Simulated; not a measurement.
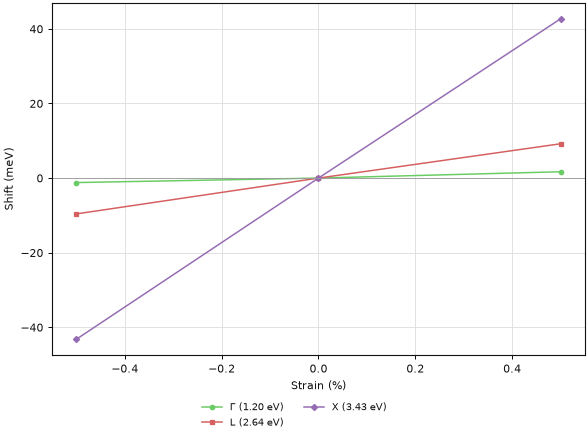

Shifts of the lowest conduction level at the points named, against the centre of the valence top at Γ (unstrained energies in the legend).

System: zincblende AgI, space group F-43m, 2 atoms in the primitive cell, in a cell relaxed beforehand; cubic a = 6.450 Å. Here all lengths are changed by ±0.5 %, and the atoms are carried along without relaxing. Computed with an electronic-structure code: PBEsol, all-electron LAPW, no spin polarisation, no spin-orbit coupling, 8×8×8 k mesh, fixed occupations.

**How fast does each conduction level move?**

For each 1 % of strain: +3 meV at Γ, +19 meV at L and +86 meV at X. Over dlnV = 3 % that gives deformation potentials of +0.1 eV at Γ, +0.6 eV at L and +2.9 eV at X, against the valence top.

Spin-orbit coupling is left out, which matters for I. LDA, GGA and most meta-GGA functionals understate gaps.

Run times: 3 timed runs behind this (inputs of 2 atoms) needed 19 to 22 s of wall time each, on one thread of Intel Xeon Platinum 8488C (Sapphire Rapids). The hosts were shared, and the program was a development build.
